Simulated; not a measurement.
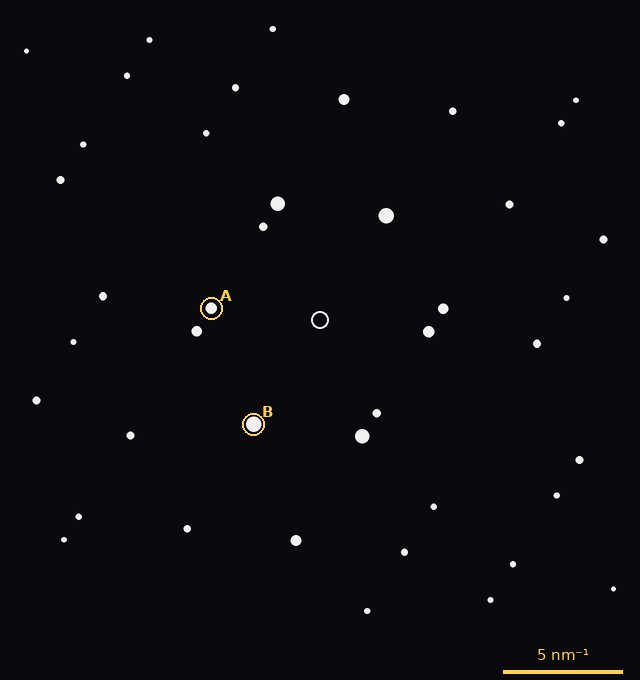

The pattern is a kinematic simulation for 100 kV electrons (no multiple scattering; isotropic B = 0.8 Å²). Two individuals of a reflection twin are superposed (a geometric construction: whether this twin forms is not tested; the second individual is smaller and so fainter). Crystal: Co, space group P6_3/mmc (No. 194), a = 2.505 Å, c = 4.089 Å (hexagonal axes), zone axis [101]. Structure: the input geometry of an electronic-structure calculation (not necessarily at equilibrium).

```
Co
1.0
     2.50540    0.00000    0.00000
    -1.25270    2.16974    0.00000
     0.00000    0.00000    4.08930
Co
2
Direct
  0.33333 0.66667 0.25000
  0.66667 0.33333 0.75000
```

In the first individual spot A is 0 -1 0 and spot B is 1 -1 -1.

**On which plane is the crystal twinned?**

(1-1-1). The spot positions of the combined pattern are mirror-symmetric about the row through 1 -1 -1 (d = 1.917 Å), which both individuals share, while a single individual has only symmetry 2mm without that mirror line. Friedel's law adds a mirror line at right angles, along which no low-index reflection lies.

**Which other reflections coincide?**

Within the frame only the reflections of the common row coincide.

The calculation behind this (2 atoms in its input) took 2.9 s on 2 threads of Arm Neoverse V1. Launch command: `dft run input.yaml --threads 2 --pin off --max-ram 5120MiB --backend cpu --events-out ev --progress --plain --runs-dir out`. The host was shared, and the program was a development build.
